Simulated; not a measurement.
Given this structure:

```
Ti Si
1.0
     6.50165    0.00000    0.00000
     0.00000    3.63548    0.00000
     0.00000    0.00000    4.98819
Ti Si
4 4
Direct
  0.67599 0.25000 0.37139
  0.32401 0.75000 0.62861
  0.82401 0.75000 0.87139
  0.17599 0.25000 0.12861
  0.54389 0.25000 0.85535
  0.45611 0.75000 0.14465
  0.95611 0.75000 0.35535
  0.04389 0.25000 0.64465
```

**What would you see if this were drawn?**

The structure is one of TiSi. It belongs to space group Pnma (No. 62) and has a primitive orthorhombic lattice. The cell has 8 atoms, namely 4 Ti, 4 Si. The neighbours of Ti are seven Si at 2.56 to 2.75 Å. Si bonds to seven Ti and two Si (2.56 to 2.75 Å to Ti, 2.39 Å to Si). Some metal-metal contacts may not be counted. The bonds build a three-dimensional framework.

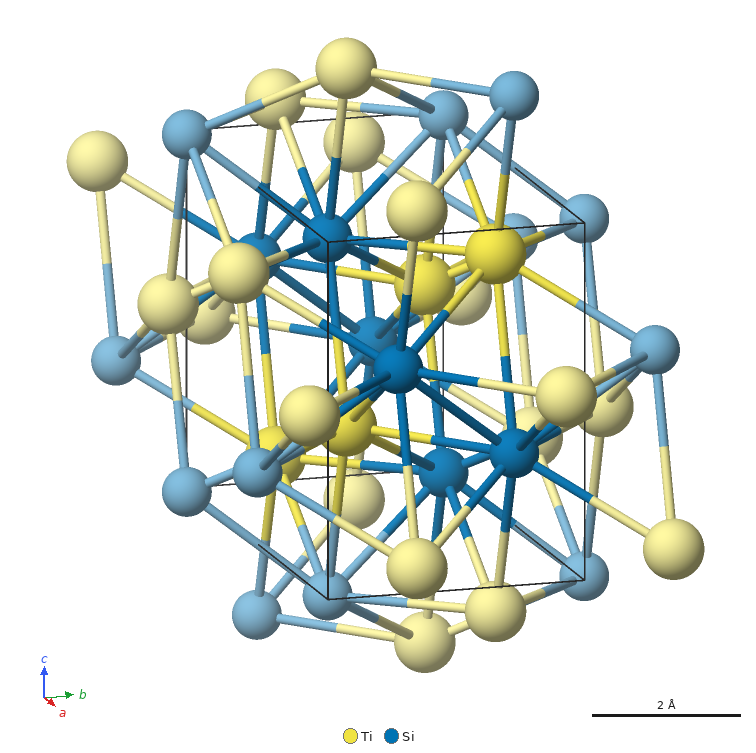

Crystal structure, ball-and-stick style, seen slightly off an axis. Thin lines show the conventional unit cell, with boundary atoms drawn in all their periodic places. Bonded neighbours in the next cells are drawn too, in fainter colours. Colours: titanium yellow, silicon blue.

Its origin is a structure listed in the Materials Project. Relaxation method: unnamed code, DFT r2SCAN, scalar-relativistic, plane waves, PAW.

Cost: a run of the r2SCAN cell relaxation behind this (8 atoms in its input) needed 3.8 min of wall time on one thread of Intel Xeon Platinum 8488C (Sapphire Rapids), with a peak memory of 1 GiB. Launch command: `dft run input.yaml --threads 1 --pin off --max-ram 3072MiB --backend cpu --events-out ev --progress --plain --runs-dir out`. The host was shared, so the time is rough. The program was a development build.
